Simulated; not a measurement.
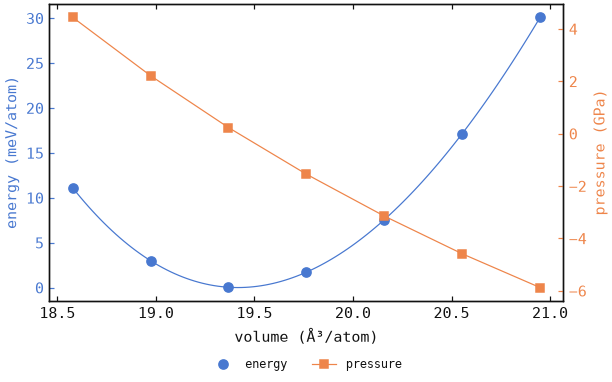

The plot gives the computed energy and pressure against volume for As, space group Pm-3m (No. 221).

Cell as given: a = 2.704 Å, b = 2.704 Å, c = 2.704 Å, α = 90.00°, β = 90.00°, γ = 90.00°; 1 atom.

How it was computed, with an electronic-structure code: all-electron LAPW DFT, no spin polarisation; energies at scaled volumes of the given cell, shape and fractions fixed, counted from the fit's minimum, third-order Birch-Murnaghan fit. Level: PBEsol.

- k mesh: 10×10×10
- occupations: Fermi–Dirac
- smearing width: 0.05 eV
- potentials: all electron LAPW, scalar relativistic
- program settings: basis error eV/atom 0.001

Tabulate the plotted points.

| volume (Å³/atom) | energy (meV/atom) | pressure (GPa) |
| --- | --- | --- |
| 18.58 | 11.10 | 4.44 |
| 18.97 | 2.98 | 2.21 |
| 19.37 | 0.04 | 0.23 |
| 19.76 | 1.72 | −1.55 |
| 20.16 | 7.55 | −3.15 |
| 20.55 | 17.13 | −4.59 |
| 20.95 | 30.09 | −5.88 |

The PBEsol equation of state behind this took 23 s of wall time on one thread of AMD EPYC 7R43 (Zen 3). The host was shared, and the program was a development build.
